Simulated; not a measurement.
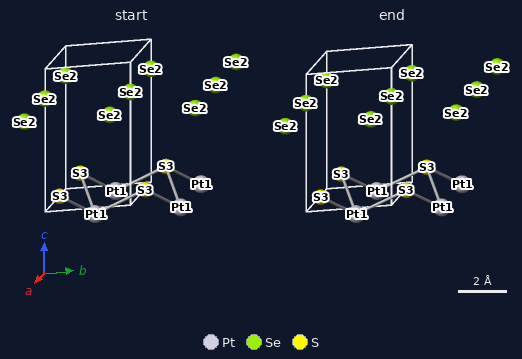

The structure of solid PtSeS (set up in P3m1) before (left) and after (right) a relaxation, at one scale.

Style: ball-and-stick. Shown: the cell of the calculation, repeated 2 × 2 × 1 with one cell outlined, slightly off an axis.

Case: biaxial strain in the a-b plane of +2.0 %; c and atoms relaxed.

All numbers below come from an electronic-structure code, DFT PBE, scalar-relativistic, plane waves, PAW.

The input:
```yaml
crystal:
  lattice:
    - [3.7376881128, 0.0, 0.0]
    - [-1.8688440564, 3.2369328571, 0.0]
    - [0.0, 0.0, 6.2163316585]
  atoms:
    - { symbol: Pt, position: [0.3333333333, 0.6666666667, 0.0068995563] }
    - { symbol: Se, position: [0.0, 0.0, 0.7924944498] }
    - { symbol: S, position: [0.6666666667, 0.3333333333, 0.200605994] }
basis:
  ecutwfc: 420
kpoints:
  mp_grid: { grid: [9, 9, 4] }
hamiltonian:
  xc: pbe
scf:
  occupations: { method: gaussian, width: 0.02 }
output:
  forces: true
  stress: true
  eigenvalues: true
relax:
  adjacent_minimum: "off"
  f_tol: 0.008
  max_steps: 40
  cell: { stress_tol: 0.015, fix: [a, b, gamma] }
```

Run as
```bash
dft run input.yaml --threads 1 --pin off --max-ram 1331MiB --backend cpu --events-out ev --progress --plain --runs-dir out
```

**Summarise the run.**

The run was cut off at its time limit before it had confirmed the relaxation, so the last structure need not be the relaxed one. The largest moves relative to the cell, 0.009 Å, are those of Se2 and S3. S3 goes along +c. By element the largest moves are S 0.009 Å, Se 0.008 Å. Pt stays in place. The drawn cell changes as follows: a = b unchanged at 3.738 Å, c 6.216 → 5.980 Å (−3.8 %); the volume changes by −3.8 %. Near-neighbour distances that change, for instance: Pt1–Se2 2.536 → 2.514 Å, Pt1–S3 2.471 → 2.453 Å. The space group stays P3m1 (No. 156). Over 6 geometry steps the energy falls by 6.1 meV per atom. The largest force component goes from 0.46 to 0.0031 eV/Å. Pressure: −3.97 GPa at the start and −2.03 GPa at the end. The run took roughly 2 core-minutes on a shared host.
